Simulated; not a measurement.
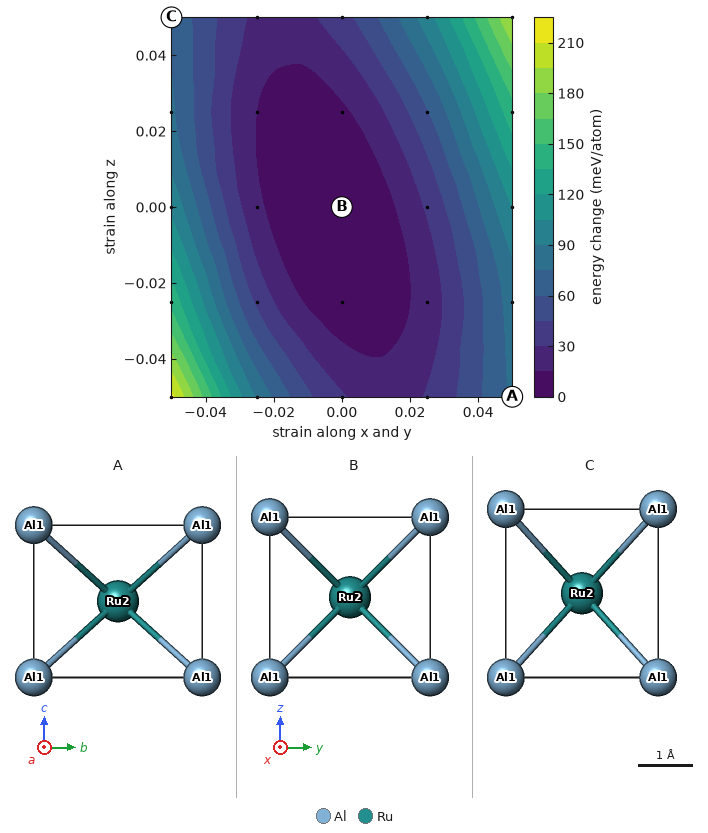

A scan of a crystal of AlRu (Pm-3m): the cell is strained equally along x and y and separately along z, with the atoms kept at their fractional coordinates. x, y and z are the Cartesian axes of the input. The map is interpolated between the computed points (dots). The lettered frames are marked on it. Style: ball-and-stick. Shown: the cell of the calculation, along the a axis.

Computed with DFT r2SCAN, scalar-relativistic, plane waves, PAW. Set-up: plane-wave cutoff 500 eV; k-point mesh 16 × 16 × 16; occupations gaussian; smearing width 0.15 eV; no spin polarisation. Energies (free energies at the smearing named) are counted from the cell as listed in its source, which wasn't relaxed.

Where is the lowest point of the map, and what else does it tell?

In pairs of (strain along x and y; strain along z): the lowest computed point lies at (0.000, 0.000) (0.0 meV/atom), the highest at (−0.050, −0.050) (214.0 meV/atom). The valley is tilted: raising the in-plane strain is made harder by raising the strain along z. Over the ranges scanned the energy rises more along the first axis, the in-plane strain. The pressure runs from −24.4 GPa at (0.050, 0.050) to 43.7 GPa at (−0.050, −0.050). The frames lie at A (0.050, −0.050): 77.3 meV/atom, B (0.000, 0.000): 0.0 meV/atom, C (−0.050, 0.050): 71.6 meV/atom.

Cost: 25 of the runs behind this (r2SCAN single point; inputs of 2 atoms) needed 3.3 to 20 s of wall time each (median 15 s), on one thread of Arm Neoverse V2 or Intel Xeon 6975P-C (Granite Rapids). Launch command: `dft run input.yaml --threads 1 --pin off --max-ram 2560MiB --backend cpu --events-out ev --progress --plain --runs-dir out`. The hosts were shared, so the times are rough. The program was a development build.
